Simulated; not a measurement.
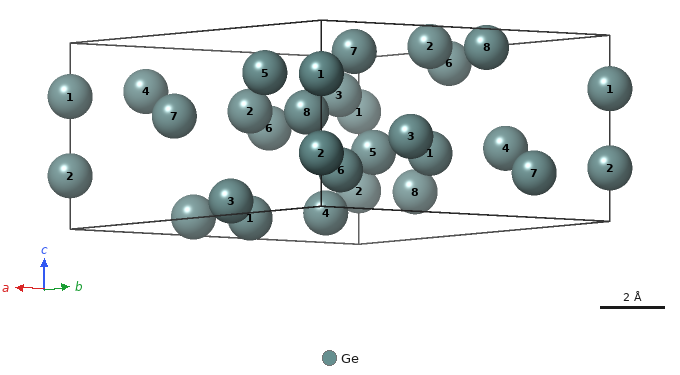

*The input geometry (spheres-only view of the cell 3 times as large as that of the calculation, set on its symmetry axes, seen at an oblique angle; atoms are numbered from 1 in the order of the input).*

# Single-point calculation, with input and output: Ge

Ge (8 atoms in the cell), computed with DFT r2SCAN, scalar-relativistic, plane waves, PAW, no spin polarisation.

The structure derives from a Materials Project entry. Figures and captions count atoms from 1; the log counts them from 0 in places.

**Output**
```
Engine: dft, x86_64-unknown-linux-gnu
Pseudopotentials: kind: paw
Pseudopotential: Ge, paw, valence charge 14, recommended cutoff 500 eV (meta_gga), Ge.paw
Functional definition: r2SCAN
  parameter k0 = 0.174
  parameter k1 = 0.065
  parameter a1 = 4.9479
  exchange = r2scan_x(k0 = k0, k1 = k1, a1 = a1)
  correlation = r2scan_c
Crystal: 8 atoms, lattice volume = 166.954 Å³
Basis set: ecut = 500 eV, 4207 PW (Γ), exchange–correlation on 180×180×180 points (64 copies of the dense FFT grid, shifted against one another)
Bands: 68, of which v1, the nominal top of the filled ones, is band 56 counted from 1 (55 counted from 0)
Symmetry: 6 space group operations
Space group: R-3 (ITA 148), of the structure as read, at distance tolerance 5.5e-5 Å
k-points: 294 of 1728
Non-local potential: Ge, projectors of the file, l = 0: 2, l = 1: 2, l = 2: 3, l = 3: 1
PAW form: soft (Blöchl's): semilocal exchange-correlation on the pseudo side does not see the compensation charge
PAW frozen core: Ge, regenerated for the run's functional (the file was generated under x = pbe(κ = 0.804, μ = 0.2195149727645171), c = pbe(β = 0.06672455060314922))
PAW one-centre angular grid: Ge, 590 points (default); XC on 160 Gauss nodes
Initial density: superposition of atomic densities (neutral atoms: chi_scale 0, normalization atom), corrected by the library's trained network
Initial wavefunctions: pseudopotential atomic-orbital guess
Functional: x = r2scan, c = r2scan; τ floored in thin density (d = 2e-4 eV/Å³)
SCF iter   1: F=—  HF=-34421.786092 eV  |F-HF|=—  |Δ(HF+E_count)|=         —  Δρ=7.85e-3  dr2=5.20e-2  dr2_τ=1.52e-2  ethr=1.77e-3  ⟨swp⟩=5.7  Hψ=70392  notcnv=0  defer=1
preconditioner: auto → Kerker (q_TF=auto, 2.553 Å⁻¹)  [metal: Δε(μ)=0.033 eV  Ē_g=23.470 eV  σ=0.150 eV  W_gap=0.12  n_scr=48 (ndim 8)  ℏωp=30.4 eV  f_vac=0.000  D(μ)=0.61/eV (n_scr^D=0)]
SCF iter   2: F=—  HF=-34421.833078 eV  |F-HF|=—  |Δ(HF+E_count)|=   4.70e-2  Δρ=3.00e-3  dr2=1.33e-2  dr2_τ=1.35e-4  ethr=4.64e-5  ⟨swp⟩=2.0  Hψ=40583  notcnv=0  defer=626
SCF iter   3: F=—  HF=-34421.833698 eV  |F-HF|=—  |Δ(HF+E_count)|=   6.20e-4  Δρ=2.08e-3  dr2=6.95e-3  dr2_τ=3.44e-5  ethr=1.19e-5  ⟨swp⟩=1.0  Hψ=18572  notcnv=0  defer=626
SCF iter   4: F=—  HF=-34421.834058 eV  |F-HF|=—  |Δ(HF+E_count)|=   3.60e-4  Δρ=3.71e-4  dr2=2.34e-4  dr2_τ=1.43e-6  ethr=6.20e-6  ⟨swp⟩=2.0  Hψ=22847  notcnv=0  defer=626
SCF iter   5: F=—  HF=-34421.834143 eV  |F-HF|=—  |Δ(HF+E_count)|=   8.47e-5  Δρ=7.97e-5  dr2=1.72e-5  dr2_τ=2.21e-7  ethr=2.09e-7  ⟨swp⟩=2.0  Hψ=35045  notcnv=0  defer=626
SCF iter   6: F=—  HF=-34421.834137 eV  |F-HF|=—  |Δ(HF+E_count)|=   6.28e-6  Δρ=2.73e-5  dr2=1.69e-6  dr2_τ=1.39e-8  ethr=1.54e-8  ⟨swp⟩=2.0  Hψ=35056  notcnv=0  defer=626
SCF iter   7: F=—  HF=-34421.834137 eV  |F-HF|=—  |Δ(HF+E_count)|=   6.72e-7  Δρ=7.20e-6  dr2=1.93e-7  dr2_τ=1.71e-9  ethr=1.51e-9  ⟨swp⟩=2.0  Hψ=23287  notcnv=0  defer=626
SCF iter   8: F=-34421.834137 eV  HF=-34421.834137 eV  |F-HF|=7.56e-8  |Δ(HF+E_count)|=   6.00e-8  Δρ=4.40e-6  dr2=4.62e-8  dr2_τ=3.91e-10  ethr=8.93e-11  ⟨swp⟩=9.0  Hψ=76741  notcnv=0
SCF 1 converged in 8 iterations: F = -34421.834137 eV  dr2 = 4.62e-8
  greatest PAW one-centre occupation: 0.998 electrons in one spin orbital (limit 2), on the Ge atom at site 7 (counted from 0), in its partial waves of l = 2
SCF converged after 8 iterations
Free energy (F): -34421.834137 eV
Harris-Foulkes:  -34421.834137 eV  (|F-HF|=7.56e-8)
Internal energy: -34421.827408 eV  (E = F + TS)
E sigma→0 (E₀):  -34421.830773 eV
Entropy (-TS):   -0.006729 eV (-0.841 meV/atom)
Fermi energy:    9.408511 eV
--- Per-component energies (eV) ---
  E_band       = -1155.305638
  E_kinetic    = 886.738983
  E_local      = -18756.821930  (includes V_loc(G=0)·N_el)
  E_nonlocal   = 3355.366399
  E_hartree    = 8233.972987
  E_xc         = -552.565920
  E_vxc        = -542.558355  (∫ρ·V_xc dr)
  E_paw        = -16268.320889  (= ΣΔE_a)
  E_vpaw       = -2596.270392  (= ΣTr[D̂ρ^β])
  E_aug_tail   = 0.000128  (compensation charges beyond the density's cutoff)
  E_vtau       = 30.292268  (kinetic-family band-sum trace: ∫τ·v_τ [+ j·A + Jᵃ·Aᵃ] dr)
  E_ewald      = -11311.511041
  E_core_change = -8.686126  (= ΣΔE_core)
  E_smearing   = -0.006729  (= −TS)
  E_closure    = -0.000000  (closes the sum)
  Σ components = -34421.834137   (vs F -34421.834137, Δ=0.00e0)
--- Forces (eV/Å), atoms counted from 1 ---
  atom   1  Ge    -0.00000000    -0.00000000    -0.00278811
  atom   2  Ge     0.00000000     0.00000000     0.00278811
  atom   3  Ge     0.00227661     0.01147131     0.00302715
  atom   4  Ge    -0.01107274    -0.00376405     0.00302715
  atom   5  Ge     0.00879614    -0.00770725     0.00302715
  atom   6  Ge    -0.00227661    -0.01147131    -0.00302715
  atom   7  Ge     0.01107274     0.00376405    -0.00302715
  atom   8  Ge    -0.00879614     0.00770725    -0.00302715
  max |Σ_I F_I| component: 2.82e-17 eV/Å
--- Stress (GPa, compression-positive) ---
        0.001287       0.000000       0.000000
       -0.000000       0.001287      -0.000000
        0.000000      -0.000000       0.002244
  P = ⅓ Tr σ = 0.0016 GPa (0.016 kbar)
--- Band table (eV; the first three rows and the last of 294) ---
  k-point 0: bands = ["-16.0830", "-16.0830", "-16.0811", "-16.0612", "-16.0612", "-16.0503", "-16.0380", "-16.0380", "-16.0110", "-16.0110", "-15.9865", "-15.9432", "-15.9432", "-15.9425", "-15.9214", "-15.9191", "-15.9191", "-15.9127", "-15.9127", "-15.8963", "-15.8715", "-15.8572", "-15.8572", "-15.8561", "-15.8561", "-15.8484", "-15.8484", "-15.8456", "-15.8004", "-15.8004", "-15.7991", "-15.7991", "-15.7928", "-15.7702", "-15.7702", "-15.7702", "-15.7662", "-15.7192", "-15.7076", "-15.7076", "-4.1306", "-0.2719", "0.3478", "0.3478", "0.5681", "2.2073", "2.2073", "2.2570", "4.6773", "4.6773", "5.3857", "5.6874", "5.6874", "8.0156", "8.0156", "8.5066", "11.1124", "11.4741", "11.4741", "13.8755", "13.8755", "14.0254", "14.4532", "14.4532", "14.7082", "16.1381", "16.2870", "16.2870"]
  k-point 1: bands = ["-16.0831", "-16.0823", "-16.0806", "-16.0619", "-16.0602", "-16.0495", "-16.0396", "-16.0380", "-16.0105", "-16.0071", "-15.9856", "-15.9480", "-15.9439", "-15.9435", "-15.9230", "-15.9204", "-15.9192", "-15.9136", "-15.9080", "-15.8961", "-15.8745", "-15.8651", "-15.8589", "-15.8544", "-15.8507", "-15.8480", "-15.8476", "-15.8418", "-15.8077", "-15.8015", "-15.7976", "-15.7943", "-15.7922", "-15.7747", "-15.7695", "-15.7690", "-15.7612", "-15.7196", "-15.7081", "-15.7079", "-4.0906", "-0.3311", "0.1778", "0.3169", "0.5405", "2.1972", "2.2676", "2.3858", "4.5875", "4.7535", "5.5534", "5.8242", "5.9055", "7.8243", "7.9261", "8.3867", "11.2424", "11.5912", "11.6670", "13.4337", "13.6219", "13.7595", "14.4651", "14.5623", "14.7275", "15.6137", "15.8498", "16.0177"]
  k-point 2: bands = ["-16.0836", "-16.0807", "-16.0789", "-16.0635", "-16.0574", "-16.0478", "-16.0419", "-16.0377", "-16.0092", "-15.9985", "-15.9832", "-15.9576", "-15.9474", "-15.9443", "-15.9272", "-15.9229", "-15.9171", "-15.9140", "-15.9039", "-15.8961", "-15.8785", "-15.8720", "-15.8624", "-15.8553", "-15.8503", "-15.8449", "-15.8422", "-15.8355", "-15.8163", "-15.8017", "-15.8006", "-15.7915", "-15.7874", "-15.7773", "-15.7696", "-15.7656", "-15.7547", "-15.7209", "-15.7095", "-15.7088", "-3.9714", "-0.5382", "-0.1723", "0.2264", "0.4971", "2.1165", "2.3822", "2.7826", "4.4730", "4.9952", "5.8859", "6.1795", "6.4900", "7.3936", "7.5704", "8.3208", "11.1940", "11.8851", "12.0640", "12.6929", "13.2232", "13.3457", "14.2837", "14.3387", "14.5554", "15.0485", "15.5308", "15.9524"]
  k-point 293: bands = ["-16.0797", "-16.0797", "-16.0754", "-16.0451", "-16.0420", "-16.0420", "-16.0247", "-16.0187", "-16.0187", "-16.0092", "-15.9714", "-15.9714", "-15.9559", "-15.9529", "-15.9529", "-15.9319", "-15.9319", "-15.9062", "-15.9015", "-15.9015", "-15.8914", "-15.8910", "-15.8910", "-15.8457", "-15.8457", "-15.8433", "-15.8361", "-15.8361", "-15.8346", "-15.7889", "-15.7862", "-15.7862", "-15.7772", "-15.7600", "-15.7600", "-15.7450", "-15.7450", "-15.7273", "-15.7273", "-15.7266", "-1.8819", "-1.8819", "-1.5676", "-0.7965", "-0.1256", "-0.1256", "4.2628", "5.8784", "6.0616", "6.0616", "6.4958", "6.4958", "6.8220", "7.1625", "9.6129", "9.6129", "10.5506", "10.8817", "12.3420", "12.3420", "12.5104", "12.5275", "12.6721", "12.6721", "12.8983", "13.7535", "13.8495", "13.8495"]
```

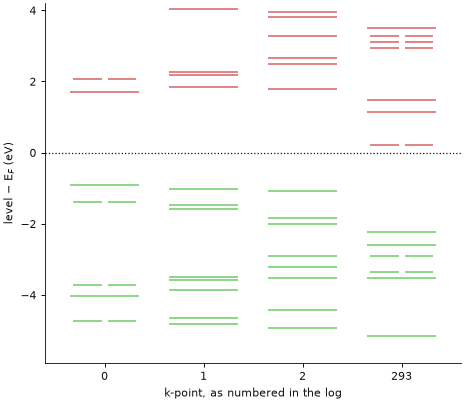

*Kohn–Sham levels near the Fermi level (dotted) at the few k-points that the log prints; levels within 0.02 eV of each other stand side by side.*

The system is metallic on the full mesh.

This output came from the following input.

**Input file**
```yaml
crystal:
  lattice:
    - [4.9460655623, 2.8556122838, 1.9700863695]
    - [-4.9460655623, 2.8556122838, 1.9700863695]
    - [0.0, -5.7112245676, 1.9700863695]
  atoms:
    - { symbol: Ge, position: [0.7128722711, 0.7128722711, 0.7128722711] }
    - { symbol: Ge, position: [0.2871277289, 0.2871277289, 0.2871277289] }
    - { symbol: Ge, position: [0.0211507809, 0.7173445862, 0.5235354561] }
    - { symbol: Ge, position: [0.5235354561, 0.0211507809, 0.7173445862] }
    - { symbol: Ge, position: [0.7173445862, 0.5235354561, 0.0211507809] }
    - { symbol: Ge, position: [0.9788492191, 0.2826554138, 0.4764645439] }
    - { symbol: Ge, position: [0.4764645439, 0.9788492191, 0.2826554138] }
    - { symbol: Ge, position: [0.2826554138, 0.4764645439, 0.9788492191] }
basis:
  ecutwfc: 500
kpoints:
  mp_grid: { grid: [12, 12, 12] }
hamiltonian:
  xc: r2scan
scf:
  occupations: { method: gaussian, width: 0.15 }
output:
  forces: true
  stress: true
  eigenvalues: true
```

Launch command:
```bash
dft run input.yaml --threads 2 --pin off --max-ram 5120MiB --backend cpu --events-out ev --progress --plain --runs-dir out
```

**Summary**

- outcome: converged
- space group (tolerance 0.01 Å): R-3 (148)
- electrons treated: 112
- free energy: −34421.8341 eV
- Fermi energy: 9.409 eV
- gap on the k-point mesh: none (metallic)
- pressure: 0.00 GPa
- largest force (length of the vector): 0.012 eV/Å
- hardware: 2 threads of Intel Xeon @ 2.50GHz (Skylake/Cascade Lake), 189 GiB of memory available, shared host
- wall time: 5.3 min (CPU time 10 min)
- peak memory: 2.8 GiB
